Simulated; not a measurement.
Consider CsSrBr3.

Input file:

```
crystal:
  lattice:
    - [5.874458622, 0.0, 0.0]
    - [0.0, 5.874458622, 0.0]
    - [0.0, 0.0, 5.874458622]
  atoms:
    - { symbol: Cs, position: [0.0, 0.0, 0.0] }
    - { symbol: Sr, position: [0.5, 0.5, 0.5] }
    - { symbol: Br, position: [0.0, 0.5, 0.5] }
    - { symbol: Br, position: [0.5, 0.0, 0.5] }
    - { symbol: Br, position: [0.5, 0.5, 0.0] }
basis:
  ecutwfc: 420
kpoints:
  mp_grid: { grid: [4, 4, 4] }
hamiltonian:
  xc: pbe
scf:
  occupations: { method: gaussian, width: 0.02 }
output:
  forces: true
  stress: true
  eigenvalues: true
  write_density: true
  write_potential: true
  elf: true
  volumetric_format: npy
relax:
  adjacent_minimum: "off"
  f_tol: 0.01
  max_steps: 60
  cell: { stress_tol: 0.1 }
```

Launched as:

```sh
dft run input.yaml --threads 1 --pin off --max-ram 2560MiB --backend cpu --events-out ev --progress --plain --runs-dir out
```

Below, planes, directions and counts refer to the conventional cell (a = 6.01 Å, b = 6.01 Å, c = 6.01 Å, α = 90.00°, β = 90.00°, γ = 90.00°).

The fields are those of the relaxed geometry.

Space group Pm-3m.

Level of theory: DFT PBE, scalar-relativistic, plane waves, PAW.

**Predict the valence pseudo-density and electron localisation function between the atoms.**

Sr–Br (3.01 Å): the density is about 0.18 e/Å³ at the midpoint; the ELF is about 0.20 at the midpoint and 0.10 at its lowest between the atoms (an ionic contact with no shared pair).
Cs–Br (4.25 Å): ρ at the midpoint is about 0.02 e/Å³; the ELF is about 0 at the midpoint: a largely ionic contact.

**Does the calculation give a band gap?**

It is gapped, with a Kohn–Sham gap of 4.2 eV on the k-point mesh, an upper bound to the gap of this method.

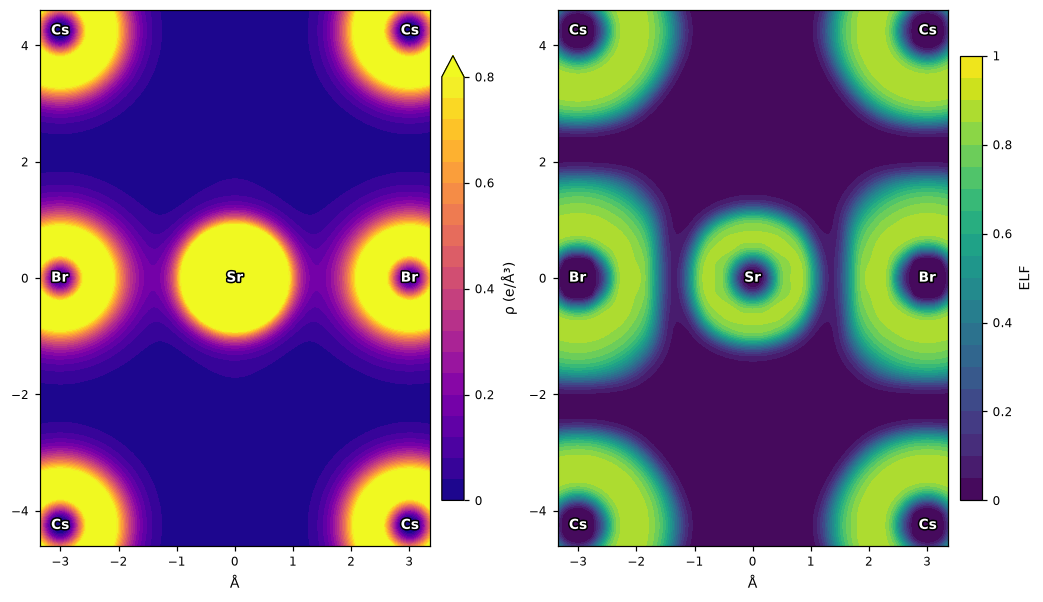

Computed valence pseudo-density and electron localisation function on the (011̄) plane of the conventional cell, in this order. 

Cost: the PBE cell relaxation behind this (5 atoms in its input) took 10 s (wall time) on one thread of Intel Xeon 6975P-C (Granite Rapids), with a peak memory of 0.49 GiB. The host was shared, and the program was a development build.
